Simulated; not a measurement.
System: ScIr₂, space group Fd-3m (No. 227).

Starting cell:
```
Sc Ir
1.0
     0.00000    3.66197    3.66197
     3.66197    0.00000    3.66197
     3.66197    3.66197    0.00000
Sc Ir
2 4
Direct
  0.50000 0.50000 0.50000
  0.75000 0.75000 0.75000
  0.12500 0.12500 0.12500
  0.62500 0.12500 0.12500
  0.12500 0.12500 0.62500
  0.12500 0.62500 0.12500
```

Calculation: third-order Birch-Murnaghan fit to density functional energies at scaled volumes of the given relaxed cell, shape and atoms relaxed at each volume (as far as symmetry leaves them free); energies count from the fitted minimum; plane waves with PAW datasets, Γ-centred k mesh. Level: PBEsol, no spin polarisation.

wave cutoff 420 eV; k mesh 8×8×8; occupations Gaussian; smearing width 0.1 eV.

Describe the result: the energy above the minimum and pressure against volume. The volume takes the values 14.405, 14.896, 15.387, 15.878, 16.369, 16.860, 17.351, 18.006 Å³/atom.

A third-order Birch–Murnaghan fit gives V0 = 16.37 Å³/atom, B0 = 238 GPa and B′ = 4.6. The energy above the minimum is 222.3 meV/atom at volume 14.405 Å³/atom and 101.6 meV/atom at 18.006 Å³/atom; the lowest computed point is at volume 16.369 Å³/atom (0.0 meV/atom). The pressure falls from 40.82 GPa at volume 14.405 Å³/atom to −18.17 GPa at 18.006 Å³/atom, and changes sign near 16.37 Å³/atom. The solid is metallic at every point.

| volume (Å³/atom) | energy above the minimum (meV/atom) | pressure (GPa) |
| --- | --- | --- |
| 14.405 | 222.3 | 40.82 |
| 14.896 | 117.5 | 27.91 |
| 15.387 | 49.2 | 17.01 |
| 15.878 | 11.6 | 7.79 |
| 16.369 | 0.0 | 0.01 |
| 16.860 | 10.3 | −6.57 |
| 17.351 | 39.2 | −12.12 |
| 18.006 | 101.6 | −18.17 |

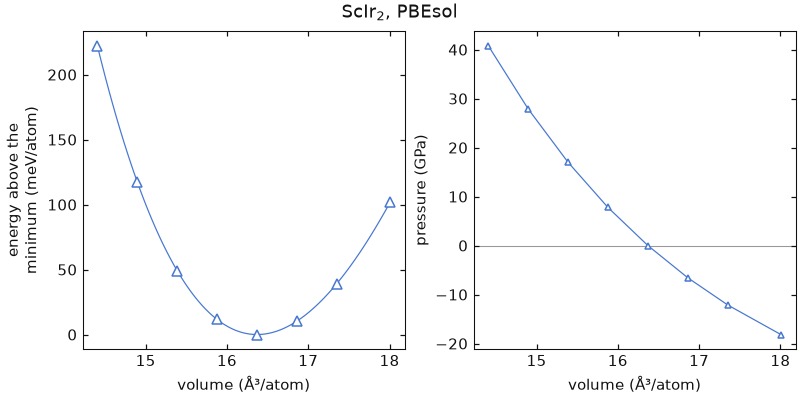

Wall time of the runs with 6 atoms in the input, where recorded: PBEsol single point (7 runs), 5.7 to 9.3 s each; PBEsol cell relaxation, 42 s. They ran on one thread of Arm Neoverse V2. Launch command: `dft run input.yaml --threads 1 --pin off --max-ram 2560MiB --backend cpu --events-out ev --progress --plain --runs-dir out`. The times give a sense of scale, and aren't a controlled comparison. The hosts were shared, so the times are rough. The program was a development build.
